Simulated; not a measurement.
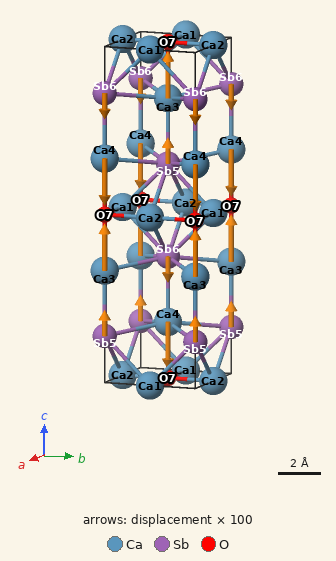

This is a relaxation of crystalline Ca4Sb2O (set up in I4/mmm). The starting structure is drawn; orange arrows show the displacements (the part carried along by the change of the cell is left out), magnified 100 times.

A ball-and-stick model of the conventional cell (2 times the calculation's cell), seen slightly off an axis. Lengths and directions refer to the drawn axes.

These are results of an electronic-structure code, DFT PBE, scalar-relativistic, plane waves, PAW, not measurements. Settings: plane-wave cutoff 420 eV; k-point mesh 8 × 8 × 8; occupations gaussian; smearing width 0.02 eV; no spin polarisation; cell and atoms relaxed; force threshold 0.005 eV/Å; at most 80 steps.

> Atoms of which element are displaced furthest, and by how much?

Calcium: up to 0.023 Å, against 0.013 Å for antimony.

> Describe the change and its energy.

After 3 accepted moves (4 points after the start) the energy has fallen by 7.7 meV per cell of the calculation. The largest force component goes from 0.094 to 0.00089 eV/Å. The pressure goes from 0.68 to 0.01 GPa. The SCF was repeated once at an unchanged geometry on a basis and grid sized afresh for the cell, which shifted the energy by 1.2 meV per cell of the calculation at most. The largest moves relative to the cell, 0.023 Å, are those of Ca3 and Ca4. Ca4 goes along −c. By element the largest moves are Ca 0.023 Å, Sb 0.013 Å. O stays in place. The drawn cell changes as follows: a = b 4.677 → 4.701 Å (+0.5 %), c 16.342 → 16.373 Å (+0.2 %); the volume changes by +1.2 %. Among the contacts that change: Ca1–Sb5 3.257 → 3.277 Å, Ca3–O7 2.726 → 2.708 Å, Ca1–Ca2 3.307 → 3.324 Å, Ca3–Sb5 3.179 → 3.195 Å. The space group stays I4/mmm (No. 139).

A run of the PBE cell relaxation behind this (7 atoms in its input) took 44 s of wall time on 4 threads of Arm Neoverse V1, with a peak memory of 0.77 GiB. The command was `dft run input.yaml --threads 4 --pin off --max-ram 9216MiB --backend cpu --events-out ev --progress --plain --runs-dir out`. The host was shared, so the time is rough. The program was a development build.
